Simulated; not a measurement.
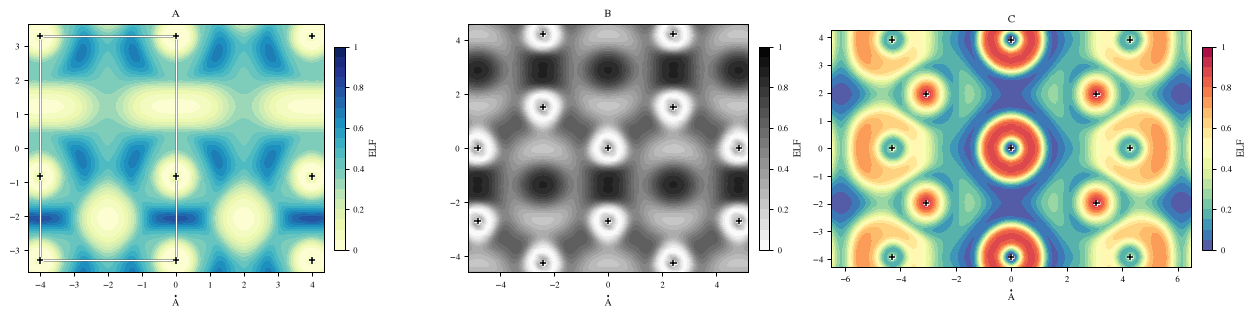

The electron localisation function of 3 systems, each on a plane through atoms (crosses mark nuclei in the plane).

Level of theory: DFT PBEsol, scalar-relativistic, plane waves, PAW.

System 1: Ge, the (100) plane of the conventional cell. Space group P6₃/mmc; a cell that goes back to a database of computed crystals (as listed there, or changed since), not necessarily the ambient phase.

```
Ge
1.0
     3.99864    0.00000    0.00000
    -1.99932    3.46292    0.00000
     0.00000    0.00000    6.59206
Ge
4
Direct
  0.66667 0.33333 0.06278
  0.33333 0.66667 0.56278
  0.66667 0.33333 0.43722
  0.33333 0.66667 0.93722
```

System 2: Al$_{2}$Cu, the (11̄0) plane of the conventional cell. Space group I4/mcm; computed without spin polarisation.

```xyz
12
Lattice="5.9931 0.0000 0.0000 0.0000 5.9931 0.0000 0.0000 0.0000 4.8278" Properties=species:S:1:pos:R:3 pbc="T T T"
Al    0.9548    3.9514    0.0000
Al    3.9514    0.9548    2.4139
Al    2.0417    0.9548    0.0000
Al    5.0383    3.9514    2.4139
Al    5.0383    2.0417    0.0000
Al    2.0417    5.0383    2.4139
Al    0.9548    2.0417    2.4139
Al    3.9514    5.0383    0.0000
Cu    0.0000    0.0000    1.2070
Cu    2.9966    2.9966    3.6209
Cu    0.0000    0.0000    3.6209
Cu    2.9966    2.9966    1.2070
```

System 3: SrFe$_{2}$As$_{2}$, the (11̄0) plane of the conventional cell. Space group Fmmm; computed pressure about −5 GPa in this cell; computed without spin polarisation.

```yaml
crystal:
  lattice:
    - [5.51750, 0.00000, 0.00000]
    - [0.00000, 5.57830, 0.00000]
    - [0.00000, 0.00000, 12.29650]
  atoms:
    - { symbol: Sr, position: [0.00000, 0.00000, 0.00000] }
    - { symbol: Sr, position: [0.50000, 0.50000, 0.00000] }
    - { symbol: Sr, position: [0.50000, 0.00000, 0.50000] }
    - { symbol: Sr, position: [0.00000, 0.50000, 0.50000] }
    - { symbol: Fe, position: [0.75000, 0.25000, 0.25000] }
    - { symbol: Fe, position: [0.25000, 0.75000, 0.25000] }
    - { symbol: Fe, position: [0.25000, 0.25000, 0.75000] }
    - { symbol: Fe, position: [0.75000, 0.75000, 0.75000] }
    - { symbol: Fe, position: [0.25000, 0.25000, 0.25000] }
    - { symbol: Fe, position: [0.75000, 0.75000, 0.25000] }
    - { symbol: Fe, position: [0.75000, 0.25000, 0.75000] }
    - { symbol: Fe, position: [0.25000, 0.75000, 0.75000] }
    - { symbol: As, position: [0.00000, 0.00000, 0.34885] }
    - { symbol: As, position: [0.50000, 0.50000, 0.34885] }
    - { symbol: As, position: [0.50000, 0.00000, 0.84885] }
    - { symbol: As, position: [0.00000, 0.50000, 0.84885] }
    - { symbol: As, position: [0.50000, 0.00000, 0.15115] }
    - { symbol: As, position: [0.00000, 0.50000, 0.15115] }
    - { symbol: As, position: [0.00000, 0.00000, 0.65115] }
    - { symbol: As, position: [0.50000, 0.50000, 0.65115] }
```

Question: Match each panel to its system.

Answer: Panel A is system 1, Ge: the plane holds Ge. Ge–Ge (2.47 Å): the ELF peaks at about 0.75 between the atoms. Panel B is system 2, Al$_{2}$Cu: the plane holds Al. Al–Al (2.70 Å): the ELF peaks at about 0.85 between the atoms. Panel C is system 3, SrFe$_{2}$As$_{2}$: the plane holds Sr, Fe and As. Fe–As (2.31 Å): the ELF is about 0.45 at the midpoint.

Wall time of the runs: PBEsol cell relaxation (2 runs, 4 to 6 atoms), 24 to 95 s each on 1 to 2 threads; PBEsol relaxation (5 atoms), 2.7 min on one thread. They ran on various AMD EPYC, Arm Neoverse and Intel Xeon processors. Launch command of the longest: `dft run input.yaml --threads 1 --pin off --max-ram 2560MiB --backend cpu --events-out ev --progress --plain --runs-dir out`. The times give a sense of scale, and aren't a controlled comparison. The hosts were shared, and the program was a development build.
